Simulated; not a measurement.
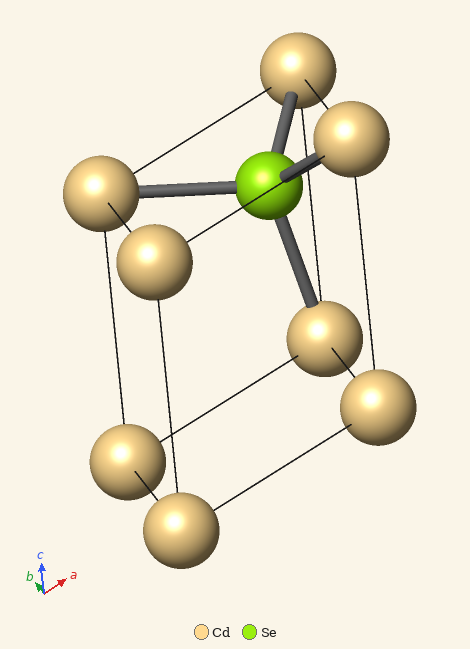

The figure gives a ball-and-stick picture of the atoms, viewed slightly off an axis. Thin lines show the simulation cell, with boundary atoms drawn in all their periodic places.

The input file of the run:
```yaml
crystal:
  lattice:
    - [0.0, 3.0678016992, 3.0678016992]
    - [3.0678016992, 0.0, 3.0678016992]
    - [3.0678016992, 3.0678016992, 0.0]
  atoms:
    - { symbol: Cd, position: [0.0, 0.0, 0.0] }
    - { symbol: Se, position: [0.75, 0.75, 0.75] }
kpoints:
  mp_grid: { grid: [6, 6, 6] }
  band_path:
    path:
      - [0.0, 0.0, 0.0]
      - [-0.5, -0.5, 0.0]
      - [-0.375, -0.375, 0.25]
      - [-0.375, 0.0, 0.375]
      - [0.0, 0.0, 0.5]
      - [-0.5, -0.25, 0.25]
    npoints: 1
hamiltonian:
  xc: hse06
scf:
  occupations: { method: fixed }
  n_extra_bands: 4
output:
  forces: true
  stress: true
  eigenvalues: true
```
Run as:
```sh
dft run input.yaml --threads 2 --pin off --max-ram 2211MiB --backend cpu --events-out ev --progress --plain --runs-dir out
```

Level of theory and settings: DFT, HSE06, plane waves, PAW, a cutoff energy of 420 eV, 6×6×6 k-mesh, no spin polarisation.

### Metal or not?

A semiconductor at this level, with a gap of 1.48 eV, direct.

### Which way would the volume go on relaxing?

The computed pressure is 0.2 GPa (compressed: it would expand).

Provenance: a structure listed in the Materials Project. Earlier steps of the study may have refined or changed the cell and positions. A calculation with the program used it as input.

Cost: the HSE06 single point behind this (2 atoms in its input) took 83 s of wall time on 2 threads of Arm Neoverse V1, with a peak memory of 1.8 GiB. The host was shared, and the program was a development build.
